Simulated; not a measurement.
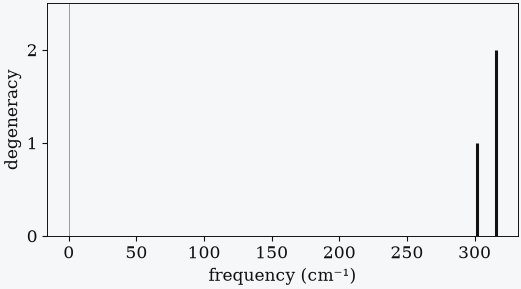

How it was computed, with an electronic-structure code: harmonic phonon frequencies at the zone centre with atoms at rest in the given cell, without the long-range term of polar modes, the three translations left out, imaginary frequencies are negative; plane waves with PAW datasets, Γ-centred k mesh. Level: r2SCAN, no spin polarisation.

wave cutoff 500 eV; k mesh 12×12×12; occupations Fermi–Dirac; smearing width 0.15 eV; pressure 0 GPa; phonon method linear response.

Starting cell:
```xyz
2
Lattice="3.3935 0.0000 0.0000 -1.6968 2.9389 0.0000 0.0000 0.0000 3.4344" Properties=species:S:1:pos:R:3 pbc="T T T"
Hf    0.0000    0.0000    0.0000
S     1.6968    0.9796    1.7172
```

**Figure.** Zone-centre optical phonon frequencies (the three acoustic modes are left out) for HfS, space group P-6m2 (No. 187).

No frequency is imaginary, so the structure is stable to these displacements (zone-boundary modes weren't tested here). The highest mode lies at 316.0 cm⁻¹. The optical modes lie at 301.4, 316.0 (×2) cm⁻¹.

Limits of the calculation: metal sensitive to the k mesh.

Input file:
```
crystal:
  lattice:
    - [3.3935098002, 0.0, 0.0]
    - [-1.6967549001, 2.938865695, 0.0]
    - [0.0, 0.0, 3.4344102303]
  atoms:
    - { symbol: Hf, position: [0.0, 0.0, 0.0] }
    - { symbol: S, position: [0.6666666667, 0.3333333333, 0.5] }
basis:
  ecutwfc: 500
kpoints:
  mp_grid: { grid: [12, 12, 12] }
hamiltonian:
  xc: r2scan
scf:
  occupations: { method: fermi_dirac, width: 0.15 }
output:
  eigenvalues: true
phonons:
  method: dfpt
  eigenvectors: true
```

Launched with:
```bash
dft run input.yaml --threads 1 --pin off --max-ram 3072MiB --backend cpu --events-out ev --progress --plain --runs-dir out
```

The r2SCAN phonon run behind this took 11 min of wall time on one thread of Arm Neoverse V2, with a peak memory of 1.6 GiB. The host was shared, so the time is rough. The program was a development build.
